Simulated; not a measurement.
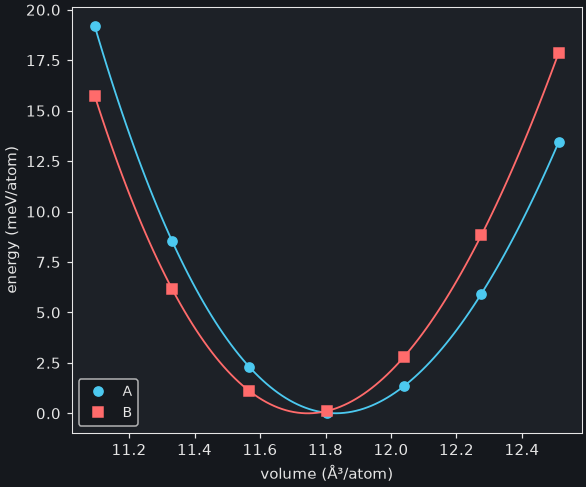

The figure compares two calculations of the energy against volume, each curve from its own zero. The first is for MgO, space group P6_3mc (No. 186).

The cell holds 4 atoms.

Computed with an electronic-structure code: all-electron LAPW DFT, no spin polarisation; energies at scaled volumes of the given cell, shape and fractions fixed, counted from the fit's minimum, third-order Birch-Murnaghan fit. Level: r2SCAN.

- k mesh: 9×9×6
- occupations: Fermi–Dirac
- smearing width: 0.05 eV
- potentials: all electron LAPW, scalar relativistic
- program settings: basis error eV/atom 0.002

In the second, the level changes from r2SCAN to PBEsol.

Which of A and B is the second calculation, and what did the change do?

A. The equilibrium volume rises from 11.75 to 11.83 Å³/atom (+0.7 %) and the bulk modulus falls from 127 to 121 GPa (−4.7 %).

For both, limits of the calculation: the atomic fractions, and in a volume scan the shape, are frozen while scaling, which makes layered, chain and framework solids too stiff.

V0 and the bulk modulus come from third-order Birch–Murnaghan fits.

Wall time of the runs with 4 atoms in the input: PBEsol equation of state, 85 s; r2SCAN equation of state, 92 s. They ran on 2 threads of AMD EPYC 7R43 (Zen 3). Each time covers all that its run computed. The hosts were shared with other jobs. The program was a development build.
